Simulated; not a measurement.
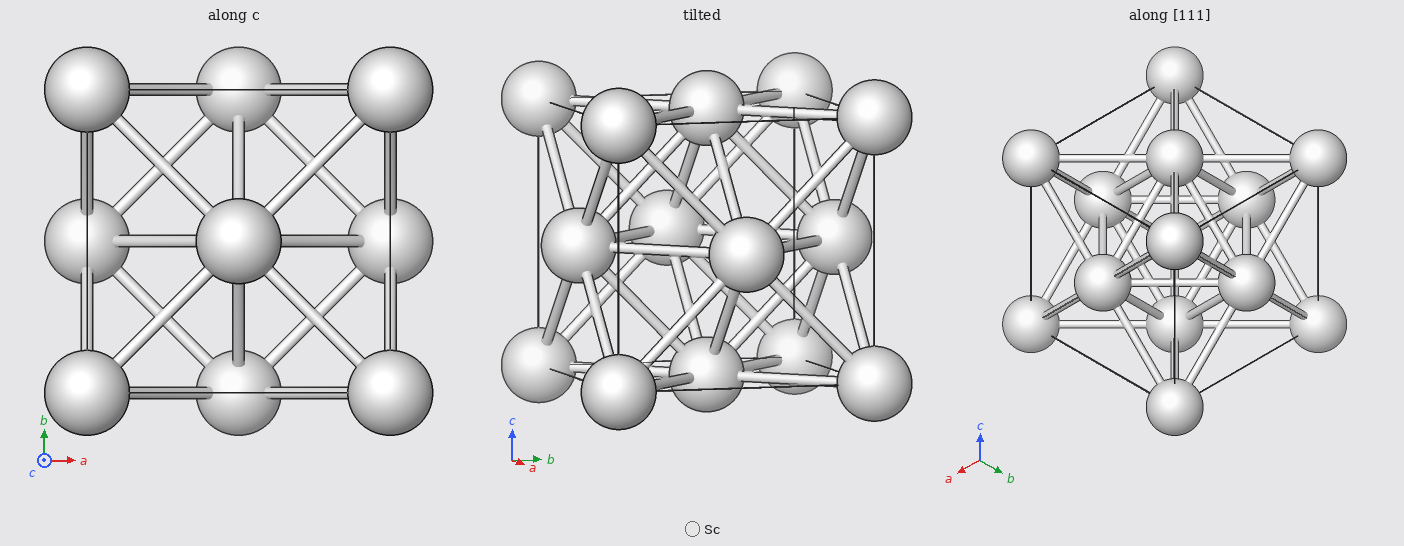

The image is a ball-and-stick drawing of a crystal, viewed along the c axis, slightly off an axis and along [111]. One conventional unit cell is framed, with atoms on its boundary repeated.

A stick is drawn for Sc–Sc up to 3.68 Å (cut-off distances).

### What is the number of atoms per cell?

4 (scandium), counting shared atoms by their share.

### What lattice type does the structure have?

Face-centred cubic.

### What is the Hermann-Mauguin symbol of the space group?

Fm-3m (No. 225), with Sc on 4a.

### Does the bonding give isolated units, chains, sheets or a framework?

The bonds build a three-dimensional framework.

The model was built from a structure as deposited in the Crystallography Open Database, with elements exchanged, so it need not be a known form of the compound. The geometry comes from a coarse first relaxation with DFT r2SCAN, scalar-relativistic, plane waves, PAW.

Timing: the r2SCAN cell relaxation behind this took 5.9 s of wall time on one thread of virtual AMD Turin (Zen 5), with a peak memory of 0.39 GiB. The host was shared with other jobs. The program was a development build.
